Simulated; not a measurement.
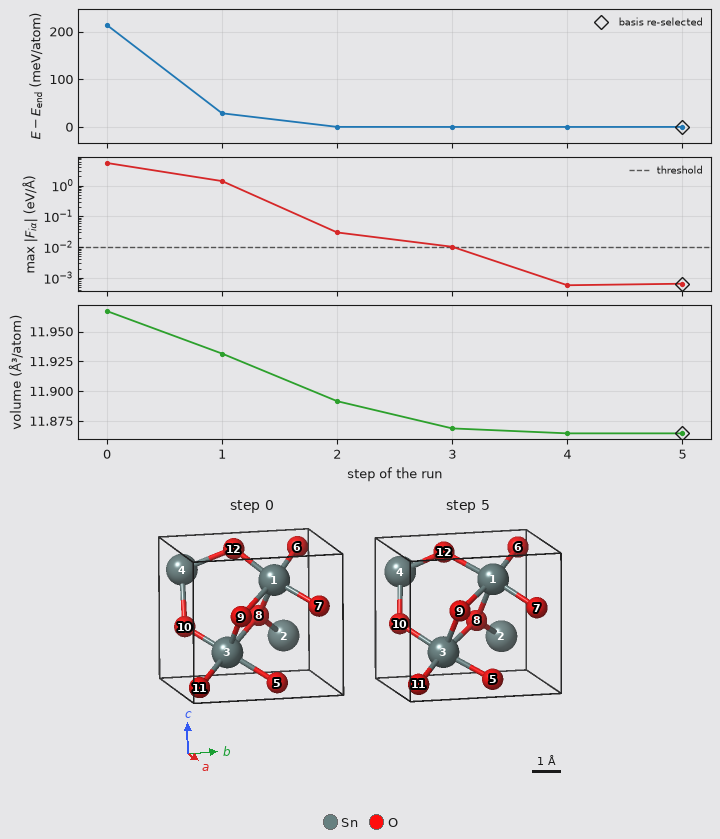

First and last geometry of a relaxation of crystalline SnO2 (set up in P1), with the history of the run. Style: ball-and-stick. Shown: the cell of the calculation, slightly off an axis.

Case: all atoms moved at random, sigma 0.1 Å for each component, cell strained at random, sigma 0.01; relaxed back.

These are results of DFT r2SCAN, scalar-relativistic, plane waves, PAW, not measurements. Settings: plane-wave cutoff 500 eV; k-point mesh 6 × 4 × 4; occupations gaussian; smearing width 0.05 eV; no spin polarisation; cell and atoms relaxed; force threshold 0.01 eV/Å; at most 80 steps.

**Read the history and describe the run.**

It converged. The atom that moves furthest relative to the cell is O12 (0.28 Å roughly along [0 −2 −1]). By element the largest moves are O 0.28 Å, Sn 0.13 Å. The drawn cell changes as follows: a 4.783 → 4.732 Å (−1.1 %), b 5.709 → 5.744 Å (+0.6 %), c 5.262 → 5.238 Å (−0.4 %), α 90.1° → 90.0°, β 91.3° → 90.0°, γ 90.8° → 90.0°; the volume changes by −0.9 %. Some distances before and after: Sn4–O12 2.244 → 2.035 Å, Sn1–O8 1.867 → 2.064 Å, Sn1–O12 1.915 → 2.107 Å, Sn3–O11 2.225 → 2.035 Å. Among the angles between lasting bonds that change: O5–Sn2–O10 158.6° → 171.3°, Sn3–O12–Sn4 114.3° → 126.6°, O5–Sn2–O11 77.0° → 88.0°. The space group (tolerance 0.01 Å) goes from P1 (No. 1) to Pbcn (No. 60). Over 4 accepted moves (5 points after the start) the energy falls by 214 meV per atom. Largest force component: 5.4 eV/Å at the start, 0.00065 eV/Å at the end. Pressure: 5.14 GPa at the start and −0.01 GPa at the end. The SCF was repeated once at an unchanged geometry on a basis and grid sized afresh for the cell, which shifted the energy by 0.1 meV per atom at most.

Cost: the r2SCAN cell relaxation behind this (12 atoms in its input) needed 4.6 min of wall time on 2 threads of Intel Xeon Platinum 8259CL (Skylake/Cascade Lake), with a peak memory of 1.1 GiB. The command was `dft run input.yaml --threads 2 --pin off --max-ram 5120MiB --backend cpu --events-out ev --progress --plain --runs-dir out`. The host was shared, and the program was a development build.
